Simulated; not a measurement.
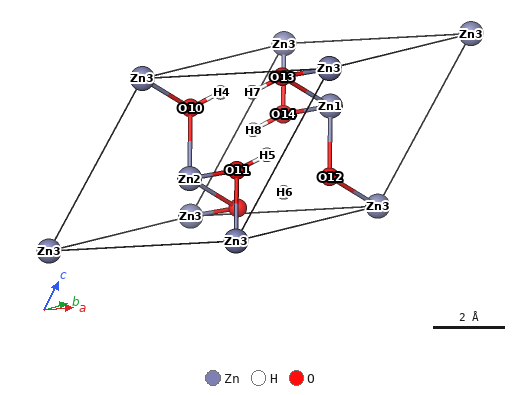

Fig. 1: The input geometry (ball-and-stick view of the cell of the calculation, seen at an oblique angle; atoms are numbered from 1 in the order of the input).

Geometry relaxation of Zn3H5O6 (part 1 of 3)

System: Zn3H5O6 (defect cell, 14 atoms in the cell).
Method: DFT PBE+D3(BJ), scalar-relativistic, plane waves, PAW, no spin polarisation.

The structure derives from a Materials Project entry. It belongs to a series of runs on one base structure; here: atom 6 (H) set half-way to the vacancy, atoms relaxed in the symmetry of that start. Figures and captions count atoms from 1; the log counts them from 0 in places.

**Input file**
```yaml
crystal:
  lattice:
    - [-1.6096300952, 2.7879611063, -4.5472487351]
    - [3.2192601904, 0.0, -4.5472487351]
    - [-1.6096300952, -2.7879611063, -4.5472487351]
  atoms:
    - { symbol: Zn, position: [0.6666666667, 0.6666666667, 0.6666666667] }
    - { symbol: Zn, position: [0.3333333333, 0.3333333333, 0.3333333333] }
    - { symbol: Zn, position: [0.0, 0.0, 0.0] }
    - { symbol: H, position: [0.1471137917, 0.4804471251, 0.8137804584] }
    - { symbol: H, position: [0.8137804584, 0.1471137917, 0.4804471251] }
    - { symbol: H, position: [0.6666666667, 0.6666666667, 0.1666666667] }
    - { symbol: H, position: [0.5195528749, 0.1862195416, 0.8528862083] }
    - { symbol: H, position: [0.1862195416, 0.8528862083, 0.5195528749] }
    - { symbol: O, position: [0.4091543929, 0.7424877263, 0.0758210596] }
    - { symbol: O, position: [0.0758210596, 0.4091543929, 0.7424877263] }
    - { symbol: O, position: [0.7424877263, 0.0758210596, 0.4091543929] }
    - { symbol: O, position: [0.9241789404, 0.5908456071, 0.2575122737] }
    - { symbol: O, position: [0.5908456071, 0.2575122737, 0.9241789404] }
    - { symbol: O, position: [0.2575122737, 0.9241789404, 0.5908456071] }
basis:
  ecutwfc: 420
kpoints:
  mp_grid: { grid: [6, 6, 6] }
hamiltonian:
  xc: pbe
  dispersion: d3bj
scf:
  occupations: { method: gaussian, width: 0.05 }
output:
  forces: true
  stress: true
  eigenvalues: true
  write_density: true
  write_potential: true
  elf: true
  volumetric_format: npy
relax:
  adjacent_minimum: "off"
  f_tol: 0.02
  max_steps: 60
  escape_saddle: false
```

Run on 4 threads of Arm Neoverse V1, 24 GiB of memory available, shared host.

Run as:
```bash
dft run input.yaml --threads 4 --pin off --max-ram 9216MiB --backend cpu --events-out ev --progress --plain --runs-dir out
```

**Log**
```
Warning: output.stress: scf.convergence.dr2_threshold = 1e-7 eV (the SCF's general default) is looser than the 1.4e-9 eV advised for a printed stress (1e-10 eV for each atom of the cell: 14). What an SCF threshold leaves in a stress goes as its square root, and in the free energy as the threshold itself, and one threshold admits the most on a small cell: of the crystals measured, under no hybrid functional and no lock of the moments, on runs that ended without the residual-converged pass, on stresses that held no estimate of that error, the worst erred by over 100 MPa in a component at 1e-7 eV an atom and by under 5 at 1e-10. Every solve of this run answers to scf.convergence.dr2_threshold, and the tensor of one is reported: a single SCF on the reported geometry and on this run's grids (its basis.xc_grid and basis.ecutrho_ratio typed), with scf.convergence.dr2_threshold at 1.4e-9 eV or tighter, prints it and tightens no other solve. Else set scf.convergence.dr2_threshold to 1.4e-9 eV or tighter. The threshold is an SCF's pass mark: one that does not reach it within its budget of iterations ends unconverged, or closes short of it on a stop that the run arms, and scf.convergence.dr2_threshold's page says what that costs each kind of run
Engine: dft, aarch64-unknown-linux-gnu
Pseudopotentials: kind: paw
Pseudopotential: Zn, paw, valence charge 12, recommended cutoff 420 eV (normal), Zn.paw
Pseudopotential: H, paw, valence charge 1, recommended cutoff 420 eV (normal), H.paw
Pseudopotential: O, paw, valence charge 6, recommended cutoff 420 eV (normal), O.paw
Functional definition: PBE
  parameter kappa = 0.804
  parameter beta = 0.06672455060314922
  exchange = pbe_x(kappa = kappa, mu = beta*pi^2/3)
  correlation = pbe_c(beta = beta)
Crystal: 14 atoms, lattice volume = 122.437 Å³
Basis set: ecut = 420 eV, 2421 PW (Γ), exchange–correlation on 80×80×80 points (8 copies of the dense FFT grid, shifted against one another)
Bands: 53, of which v1, the nominal top of the filled ones, is band 39 counted from 1 (38 counted from 0)
Symmetry: 2 space group operations
Space group: P-1 (ITA 2), of the structure as read, at distance tolerance 5.0e-5 Å
k-points: 112 of 216
Non-local potential: Zn, projectors of the file, l = 0: 2, l = 1: 2, l = 2: 3, l = 3: 1
Non-local potential: H, projectors of the file, l = 0: 2, l = 1: 1
Non-local potential: O, projectors of the file, l = 0: 2, l = 1: 2, l = 2: 1
PAW form: soft (Blöchl's): semilocal exchange-correlation on the pseudo side does not see the compensation charge
PAW one-centre angular grid: Zn, 590 points (default); XC on 64 Gauss nodes
PAW one-centre angular grid: H, 110 points (default); XC on 64 Gauss nodes
PAW one-centre angular grid: O, 110 points (default); XC on 64 Gauss nodes
Initial density: superposition of atomic densities (neutral atoms: chi_scale 0, normalization atom), corrected by the library's trained network
Initial wavefunctions: pseudopotential atomic-orbital guess
Functional: x = pbe(κ = 0.804, μ = 0.2195149727645171), c = pbe(β = 0.06672455060314922)
SCF iter   1: F=—  HF=-13440.893977 eV  |F-HF|=—  |Δ(HF+E_count)|=         —  Δρ=9.78e-3  dr2=7.03e-2  ethr=1.77e-3  ⟨swp⟩=6.0  Hψ=25133  notcnv=0  defer=68
preconditioner: auto → LDOS  [metal: Δε(μ)=0.003 eV  Ē_g=14.702 eV  σ=0.050 eV  W_gap=0.04  n_scr=26 (ndim 8)  ℏωp=29.4 eV  f_vac=0.031  D(μ)=11.98/eV (n_scr^D=168)  β→1.0]
SCF iter   2: F=—  HF=-13440.884292 eV  |F-HF|=—  |Δ(HF+E_count)|=   9.68e-3  Δρ=6.23e-3  dr2=4.08e-2  ethr=9.12e-5  ⟨swp⟩=3.0  Hψ=11426  notcnv=0  defer=897
SCF iter   3: F=—  HF=-13440.881992 eV  |F-HF|=—  |Δ(HF+E_count)|=   2.30e-3  Δρ=4.10e-3  dr2=2.21e-2  ethr=5.29e-5  ⟨swp⟩=1.4  Hψ=6337  notcnv=0  defer=897
SCF iter   4: F=—  HF=-13440.880346 eV  |F-HF|=—  |Δ(HF+E_count)|=   1.65e-3  Δρ=3.24e-3  dr2=1.36e-2  ethr=2.87e-5  ⟨swp⟩=2.0  Hψ=8066  notcnv=0  defer=897
SCF iter   5: F=—  HF=-13440.878237 eV  |F-HF|=—  |Δ(HF+E_count)|=   2.11e-3  Δρ=1.34e-3  dr2=2.00e-3  ethr=1.77e-5  ⟨swp⟩=1.0  Hψ=5149  notcnv=0  defer=897
SCF iter   6: F=—  HF=-13440.877928 eV  |F-HF|=—  |Δ(HF+E_count)|=   3.09e-4  Δρ=6.06e-4  dr2=4.56e-4  ethr=2.59e-6  ⟨swp⟩=2.8  Hψ=8461  notcnv=0  defer=897
SCF iter   7: F=—  HF=-13440.877915 eV  |F-HF|=—  |Δ(HF+E_count)|=   1.38e-5  Δρ=4.39e-4  dr2=2.38e-4  ethr=5.92e-7  ⟨swp⟩=1.0  Hψ=5040  notcnv=0  defer=897
SCF iter   8: F=—  HF=-13440.877879 eV  |F-HF|=—  |Δ(HF+E_count)|=   3.56e-5  Δρ=2.18e-4  dr2=6.94e-5  ethr=3.10e-7  ⟨swp⟩=2.0  Hψ=8281  notcnv=0  defer=897
SCF iter   9: F=—  HF=-13440.877876 eV  |F-HF|=—  |Δ(HF+E_count)|=   3.24e-6  Δρ=1.74e-4  dr2=2.92e-5  ethr=9.01e-8  ⟨swp⟩=1.9  Hψ=8132  notcnv=0  defer=897
SCF iter  10: F=—  HF=-13440.877872 eV  |F-HF|=—  |Δ(HF+E_count)|=   4.00e-6  Δρ=8.82e-5  dr2=1.13e-5  ethr=3.79e-8  ⟨swp⟩=2.5  Hψ=7084  notcnv=0  defer=897
SCF iter  11: F=-13440.877864 eV  HF=-13440.877871 eV  |F-HF|=7.65e-6  |Δ(HF+E_count)|=   3.52e-7  Δρ=8.02e-5  dr2=7.03e-6  ethr=1.30e-8  ⟨swp⟩=16.0  Hψ=50622  notcnv=0
SCF 1 converged in 11 iterations: F = -13440.877864 eV  dr2 = 7.03e-6
  greatest PAW one-centre occupation: 0.991 electrons in one spin orbital (limit 2), on the Zn atom at site 0 (counted from 0), in its partial waves of l = 2
relax step   1: F+E_penalty+E_count = -13440.87786383 eV  Δ(F+E_penalty+E_count) = +0.000e0 eV  max|allowed force component| = 1.691e0 eV/Å  Δτ_max = 0.0000 Å  (11 SCF iters, dr2 threshold 1.00e-5 eV, accepted)
Initial density: handed on by an earlier stage of this run
Initial wavefunctions: those handed on with the density
iter 1 solved again at ethr=5.36e-4 eV; its pass at ethr=3.10e-3 eV (dr2=4.13e-1 eV) is discarded
SCF iter   1: F=—  HF=-13441.674901 eV  |F-HF|=—  |Δ(HF+E_count)|=         —  Δρ=2.77e-2  dr2=4.14e-1  ethr=5.36e-4  ⟨swp⟩=1.0  Hψ=23208  notcnv=0  defer=914
preconditioner: auto → LDOS  [metal: Δε(μ)=0.002 eV  Ē_g=14.833 eV  σ=0.050 eV  W_gap=0.02  n_scr=26 (ndim 8)  ℏωp=29.4 eV  f_vac=0.038  D(μ)=11.09/eV (n_scr^D=136)  β→1.0]
SCF iter   2: F=—  HF=-13441.638657 eV  |F-HF|=—  |Δ(HF+E_count)|=   3.62e-2  Δρ=9.57e-3  dr2=1.19e-1  ethr=5.36e-4  ⟨swp⟩=2.2  Hψ=9243  notcnv=0  defer=914
SCF iter   3: F=—  HF=-13441.620638 eV  |F-HF|=—  |Δ(HF+E_count)|=   1.80e-2  Δρ=5.65e-3  dr2=6.21e-2  ethr=1.55e-4  ⟨swp⟩=2.1  Hψ=8989  notcnv=0  defer=919
SCF iter   4: F=—  HF=-13441.616700 eV  |F-HF|=—  |Δ(HF+E_count)|=   3.94e-3  Δρ=4.90e-3  dr2=3.69e-2  ethr=8.06e-5  ⟨swp⟩=1.0  Hψ=5936  notcnv=0  defer=919
SCF iter   5: F=—  HF=-13441.612220 eV  |F-HF|=—  |Δ(HF+E_count)|=   4.48e-3  Δρ=1.78e-3  dr2=5.54e-3  ethr=4.80e-5  ⟨swp⟩=1.2  Hψ=5306  notcnv=0  defer=919
SCF iter   6: F=—  HF=-13441.611367 eV  |F-HF|=—  |Δ(HF+E_count)|=   8.53e-4  Δρ=1.04e-3  dr2=9.85e-4  ethr=7.20e-6  ⟨swp⟩=2.0  Hψ=8116  notcnv=0  defer=919
SCF iter   7: F=—  HF=-13441.611154 eV  |F-HF|=—  |Δ(HF+E_count)|=   2.13e-4  Δρ=5.17e-4  dr2=2.90e-4  ethr=1.28e-6  ⟨swp⟩=2.4  Hψ=8297  notcnv=0  defer=919
SCF iter   8: F=—  HF=-13441.611151 eV  |F-HF|=—  |Δ(HF+E_count)|=   3.40e-6  Δρ=4.38e-4  dr2=1.87e-4  ethr=3.77e-7  ⟨swp⟩=1.3  Hψ=5190  notcnv=0  defer=919
SCF iter   9: F=—  HF=-13441.611125 eV  |F-HF|=—  |Δ(HF+E_count)|=   2.54e-5  Δρ=3.01e-4  dr2=8.44e-5  ethr=1.30e-7  ⟨swp⟩=16.8  Hψ=55000  notcnv=0
SCF iter  10: F=—  HF=-13441.611110 eV  |F-HF|=—  |Δ(HF+E_count)|=   1.51e-5  Δρ=1.26e-4  dr2=1.45e-5  ethr=1.10e-7  ⟨swp⟩=13.2  Hψ=55673  notcnv=0
SCF iter  11: F=-13441.611102 eV  HF=-13441.611110 eV  |F-HF|=7.71e-6  |Δ(HF+E_count)|=   1.50e-8  Δρ=8.57e-5  dr2=8.27e-6  ethr=1.89e-8  ⟨swp⟩=11.2  Hψ=50820  notcnv=0
SCF 2 converged in 11 iterations: F = -13441.611102 eV  dr2 = 8.27e-6
  greatest PAW one-centre occupation: 0.989 electrons in one spin orbital (limit 2), on the Zn atom at site 0 (counted from 0), in its partial waves of l = 2
relax step   2: F+E_penalty+E_count = -13441.61110233 eV  Δ(F+E_penalty+E_count) = -7.332e-1 eV  max|allowed force component| = 8.640e-1 eV/Å  Δτ_max = 0.1662 Å  (11 SCF iters, dr2 threshold 1.00e-4 eV, accepted)
SCF iter   1: F=—  HF=-13441.832812 eV  |F-HF|=—  |Δ(HF+E_count)|=         —  Δρ=1.43e-2  dr2=1.11e-1  ethr=1.66e-3  ⟨swp⟩=3.8  Hψ=15200  notcnv=0  defer=954
preconditioner: auto → LDOS  [metal: Δε(μ)=0.002 eV  Ē_g=14.919 eV  σ=0.050 eV  W_gap=0.03  n_scr=26 (ndim 8)  ℏωp=29.4 eV  f_vac=0.031  D(μ)=12.77/eV (n_scr^D=168)  β→1.0]
SCF iter   2: F=—  HF=-13441.824791 eV  |F-HF|=—  |Δ(HF+E_count)|=   8.02e-3  Δρ=5.13e-3  dr2=2.78e-2  ethr=1.44e-4  ⟨swp⟩=2.6  Hψ=11028  notcnv=0  defer=968
SCF iter   3: F=—  HF=-13441.822203 eV  |F-HF|=—  |Δ(HF+E_count)|=   2.59e-3  Δρ=2.88e-3  dr2=1.50e-2  ethr=3.62e-5  ⟨swp⟩=2.0  Hψ=9184  notcnv=0  defer=968
SCF iter   4: F=—  HF=-13441.821490 eV  |F-HF|=—  |Δ(HF+E_count)|=   7.13e-4  Δρ=2.58e-3  dr2=9.79e-3  ethr=1.94e-5  ⟨swp⟩=3.0  Hψ=9122  notcnv=0  defer=968
SCF iter   5: F=—  HF=-13441.820312 eV  |F-HF|=—  |Δ(HF+E_count)|=   1.18e-3  Δρ=1.49e-3  dr2=3.58e-3  ethr=1.27e-5  ⟨swp⟩=1.0  Hψ=4968  notcnv=0  defer=968
SCF iter   6: F=—  HF=-13441.819927 eV  |F-HF|=—  |Δ(HF+E_count)|=   3.85e-4  Δρ=6.97e-4  dr2=6.75e-4  ethr=4.65e-6  ⟨swp⟩=1.0  Hψ=4970  notcnv=0  defer=968
SCF iter   7: F=—  HF=-13441.819889 eV  |F-HF|=—  |Δ(HF+E_count)|=   3.80e-5  Δρ=4.41e-4  dr2=2.58e-4  ethr=8.76e-7  ⟨swp⟩=1.9  Hψ=5480  notcnv=0  defer=968
SCF iter   8: F=—  HF=-13441.819871 eV  |F-HF|=—  |Δ(HF+E_count)|=   1.87e-5  Δρ=3.30e-4  dr2=1.42e-4  ethr=3.35e-7  ⟨swp⟩=1.7  Hψ=5186  notcnv=0  defer=968
SCF iter   9: F=—  HF=-13441.819851 eV  |F-HF|=—  |Δ(HF+E_count)|=   1.94e-5  Δρ=1.93e-4  dr2=3.71e-5  ethr=6.06e-8  ⟨swp⟩=17.3  Hψ=56531  notcnv=0
SCF iter  10: F=-13441.819842 eV  HF=-13441.819845 eV  |F-HF|=3.14e-6  |Δ(HF+E_count)|=   6.14e-6  Δρ=7.68e-5  dr2=4.71e-6  ethr=4.81e-8  ⟨swp⟩=12.6  Hψ=54422  notcnv=0
SCF 3 converged in 10 iterations: F = -13441.819842 eV  dr2 = 4.71e-6
relax step   3: F+E_penalty+E_count = -13441.81984181 eV  Δ(F+E_penalty+E_count) = -2.087e-1 eV  max|allowed force component| = 3.151e-1 eV/Å  Δτ_max = 0.1137 Å  (10 SCF iters, dr2 threshold 4.67e-5 eV, accepted)
SCF iter   1: F=—  HF=-13441.967584 eV  |F-HF|=—  |Δ(HF+E_count)|=         —  Δρ=1.58e-2  dr2=1.61e-1  ethr=5.01e-4  ⟨swp⟩=4.0  Hψ=15582  notcnv=0  defer=940
preconditioner: auto → LDOS  [metal: Δε(μ)=0.002 eV  Ē_g=14.997 eV  σ=0.050 eV  W_gap=0.02  n_scr=26 (ndim 8)  ℏωp=29.4 eV  f_vac=0.033  D(μ)=13.00/eV (n_scr^D=168)  β→1.0]
SCF iter   2: F=—  HF=-13441.921099 eV  |F-HF|=—  |Δ(HF+E_count)|=   4.65e-2  Δρ=6.82e-3  dr2=5.06e-2  ethr=2.09e-4  ⟨swp⟩=2.9  Hψ=11701  notcnv=0  defer=941
SCF iter   3: F=—  HF=-13441.904390 eV  |F-HF|=—  |Δ(HF+E_count)|=   1.67e-2  Δρ=2.39e-3  dr2=9.64e-3  ethr=6.57e-5  ⟨swp⟩=2.0  Hψ=9080  notcnv=0  defer=941
SCF iter   4: F=—  HF=-13441.903857 eV  |F-HF|=—  |Δ(HF+E_count)|=   5.34e-4  Δρ=1.80e-3  dr2=4.86e-3  ethr=1.25e-5  ⟨swp⟩=2.2  Hψ=7931  notcnv=0  defer=941
SCF iter   5: F=—  HF=-13441.903371 eV  |F-HF|=—  |Δ(HF+E_count)|=   4.86e-4  Δρ=1.14e-3  dr2=1.99e-3  ethr=6.31e-6  ⟨swp⟩=3.0  Hψ=9040  notcnv=0  defer=941
SCF iter   6: F=—  HF=-13441.903046 eV  |F-HF|=—  |Δ(HF+E_count)|=   3.25e-4  Δρ=3.53e-4  dr2=1.67e-4  ethr=2.58e-6  ⟨swp⟩=2.3  Hψ=8845  notcnv=0  defer=941
SCF iter   7: F=—  HF=-13441.903038 eV  |F-HF|=—  |Δ(HF+E_count)|=   7.93e-6  Δρ=1.94e-4  dr2=5.65e-5  ethr=2.17e-7  ⟨swp⟩=2.5  Hψ=9032  notcnv=0  defer=941
SCF iter   8: F=—  HF=-13441.903037 eV  |F-HF|=—  |Δ(HF+E_count)|=   1.19e-6  Δρ=1.38e-4  dr2=3.44e-5  ethr=7.34e-8  ⟨swp⟩=1.0  Hψ=5055  notcnv=0  defer=941
SCF iter   9: F=-13441.903022 eV  HF=-13441.903034 eV  |F-HF|=1.17e-5  |Δ(HF+E_count)|=   3.03e-6  Δρ=9.39e-5  dr2=1.30e-5  ethr=1.71e-8  ⟨swp⟩=16.5  Hψ=51126  notcnv=0
SCF 4 converged in 9 iterations: F = -13441.903022 eV  dr2 = 1.30e-5
relax step   4: F+E_penalty+E_count = -13441.90302198 eV  Δ(F+E_penalty+E_count) = -8.318e-2 eV  max|allowed force component| = 1.905e-1 eV/Å  Δτ_max = 0.0734 Å  (9 SCF iters, dr2 threshold 1.32e-5 eV, accepted)
iter 1 solved again at ethr=5.30e-4 eV; its pass at ethr=3.10e-3 eV (dr2=4.08e-1 eV) is discarded
SCF iter   1: F=—  HF=-13442.108718 eV  |F-HF|=—  |Δ(HF+E_count)|=         —  Δρ=2.85e-2  dr2=4.09e-1  ethr=5.30e-4  ⟨swp⟩=1.0  Hψ=23615  notcnv=0  defer=903
preconditioner: auto → LDOS  [metal: Δε(μ)=0.003 eV  Ē_g=15.058 eV  σ=0.050 eV  W_gap=0.03  n_scr=26 (ndim 8)  ℏωp=29.4 eV  f_vac=0.035  D(μ)=11.35/eV (n_scr^D=136)  β→1.0]
SCF iter   2: F=—  HF=-13442.004062 eV  |F-HF|=—  |Δ(HF+E_count)|=   1.05e-1  Δρ=1.01e-2  dr2=1.09e-1  ethr=5.30e-4  ⟨swp⟩=3.0  Hψ=9887  notcnv=0  defer=903
SCF iter   3: F=—  HF=-13441.965463 eV  |F-HF|=—  |Δ(HF+E_count)|=   3.86e-2  Δρ=3.13e-3  dr2=1.41e-2  ethr=1.41e-4  ⟨swp⟩=2.1  Hψ=9124  notcnv=0  defer=909
SCF iter   4: F=—  HF=-13441.964443 eV  |F-HF|=—  |Δ(HF+E_count)|=   1.02e-3  Δρ=2.21e-3  dr2=7.33e-3  ethr=1.84e-5  ⟨swp⟩=2.2  Hψ=7780  notcnv=0  defer=909
SCF iter   5: F=—  HF=-13441.963903 eV  |F-HF|=—  |Δ(HF+E_count)|=   5.40e-4  Δρ=1.68e-3  dr2=4.12e-3  ethr=9.52e-6  ⟨swp⟩=2.8  Hψ=8838  notcnv=0  defer=909
SCF iter   6: F=—  HF=-13441.963219 eV  |F-HF|=—  |Δ(HF+E_count)|=   6.85e-4  Δρ=7.24e-4  dr2=7.93e-4  ethr=5.35e-6  ⟨swp⟩=2.0  Hψ=9159  notcnv=0  defer=919
SCF iter   7: F=—  HF=-13441.963156 eV  |F-HF|=—  |Δ(HF+E_count)|=   6.31e-5  Δρ=3.71e-4  dr2=2.25e-4  ethr=1.03e-6  ⟨swp⟩=1.0  Hψ=5150  notcnv=0  defer=919
SCF iter   8: F=—  HF=-13441.963143 eV  |F-HF|=—  |Δ(HF+E_count)|=   1.24e-5  Δρ=2.54e-4  dr2=1.15e-4  ethr=2.92e-7  ⟨swp⟩=1.1  Hψ=5044  notcnv=0  defer=919
SCF iter   9: F=—  HF=-13441.963129 eV  |F-HF|=—  |Δ(HF+E_count)|=   1.42e-5  Δρ=1.45e-4  dr2=2.49e-5  ethr=1.50e-7  ⟨swp⟩=1.7  Hψ=5376  notcnv=0  defer=919
SCF iter  10: F=-13441.963122 eV  HF=-13441.963125 eV  |F-HF|=3.77e-6  |Δ(HF+E_count)|=   3.71e-6  Δρ=6.11e-5  dr2=4.63e-6  ethr=6.27e-9  ⟨swp⟩=15.8  Hψ=53833  notcnv=0
SCF 5 converged in 10 iterations: F = -13441.963122 eV  dr2 = 4.63e-6
  greatest PAW one-centre occupation: 0.992 electrons in one spin orbital (limit 2), on the Zn atom at site 0 (counted from 0), in its partial waves of l = 2
relax step   5: F+E_penalty+E_count = -13441.96312153 eV  Δ(F+E_penalty+E_count) = -6.010e-2 eV  max|allowed force component| = 1.381e-1 eV/Å  Δτ_max = 0.1241 Å  (10 SCF iters, dr2 threshold 4.82e-6 eV, accepted)
SCF iter   1: F=—  HF=-13441.971267 eV  |F-HF|=—  |Δ(HF+E_count)|=         —  Δρ=6.51e-3  dr2=2.19e-2  ethr=3.90e-4  ⟨swp⟩=3.0  Hψ=13340  notcnv=0  defer=913
preconditioner: auto → LDOS  [metal: Δε(μ)=0.006 eV  Ē_g=15.050 eV  σ=0.050 eV  W_gap=0.06  n_scr=26 (ndim 8)  ℏωp=29.4 eV  f_vac=0.035  D(μ)=12.53/eV (n_scr^D=168)  β→1.0]
SCF iter   2: F=—  HF=-13441.970360 eV  |F-HF|=—  |Δ(HF+E_count)|=   9.07e-4  Δρ=2.85e-3  dr2=5.03e-3  ethr=2.85e-5  ⟨swp⟩=2.1  Hψ=10831  notcnv=0  defer=912
SCF iter   3: F=—  HF=-13441.969184 eV  |F-HF|=—  |Δ(HF+E_count)|=   1.18e-3  Δρ=1.36e-3  dr2=2.27e-3  ethr=6.53e-6  ⟨swp⟩=2.1  Hψ=8311  notcnv=0  defer=912
SCF iter   4: F=—  HF=-13441.969073 eV  |F-HF|=—  |Δ(HF+E_count)|=   1.11e-4  Δρ=9.48e-4  dr2=1.11e-3  ethr=2.95e-6  ⟨swp⟩=1.0  Hψ=5024  notcnv=0  defer=912
SCF iter   5: F=—  HF=-13441.968966 eV  |F-HF|=—  |Δ(HF+E_count)|=   1.07e-4  Δρ=5.87e-4  dr2=4.04e-4  ethr=1.44e-6  ⟨swp⟩=2.8  Hψ=8660  notcnv=0  defer=912
SCF iter   6: F=—  HF=-13441.968920 eV  |F-HF|=—  |Δ(HF+E_count)|=   4.53e-5  Δρ=3.31e-4  dr2=1.02e-4  ethr=5.25e-7  ⟨swp⟩=2.8  Hψ=9344  notcnv=0  defer=912
SCF iter   7: F=—  HF=-13441.968911 eV  |F-HF|=—  |Δ(HF+E_count)|=   9.20e-6  Δρ=2.25e-4  dr2=5.66e-5  ethr=1.33e-7  ⟨swp⟩=1.1  Hψ=5036  notcnv=0  defer=912
SCF iter   8: F=—  HF=-13441.968906 eV  |F-HF|=—  |Δ(HF+E_count)|=   5.39e-6  Δρ=1.53e-4  dr2=2.76e-5  ethr=7.35e-8  ⟨swp⟩=1.1  Hψ=5031  notcnv=0  defer=912
SCF iter   9: F=—  HF=-13441.968902 eV  |F-HF|=—  |Δ(HF+E_count)|=   3.82e-6  Δρ=1.10e-4  dr2=1.11e-5  ethr=3.58e-8  ⟨swp⟩=1.2  Hψ=5142  notcnv=0  defer=912
SCF iter  10: F=-13441.968897 eV  HF=-13441.968900 eV  |F-HF|=3.00e-6  |Δ(HF+E_count)|=   1.97e-6  Δρ=5.29e-5  dr2=3.28e-6  ethr=9.06e-9  ⟨swp⟩=17.6  Hψ=59137  notcnv=0
SCF 6 converged in 10 iterations: F = -13441.968897 eV  dr2 = 3.28e-6
relax step   6: F+E_penalty+E_count = -13441.96889682 eV  Δ(F+E_penalty+E_count) = -5.775e-3 eV  max|allowed force component| = 9.640e-2 eV/Å  Δτ_max = 0.0464 Å  (10 SCF iters, dr2 threshold 6.98e-6 eV, accepted)
```

Cost: the PBE+D3(BJ) relaxation behind this (14 atoms in its input) needed 3.1 min on 4 threads of Arm Neoverse V1. The machine was shared, and the program was a development build.
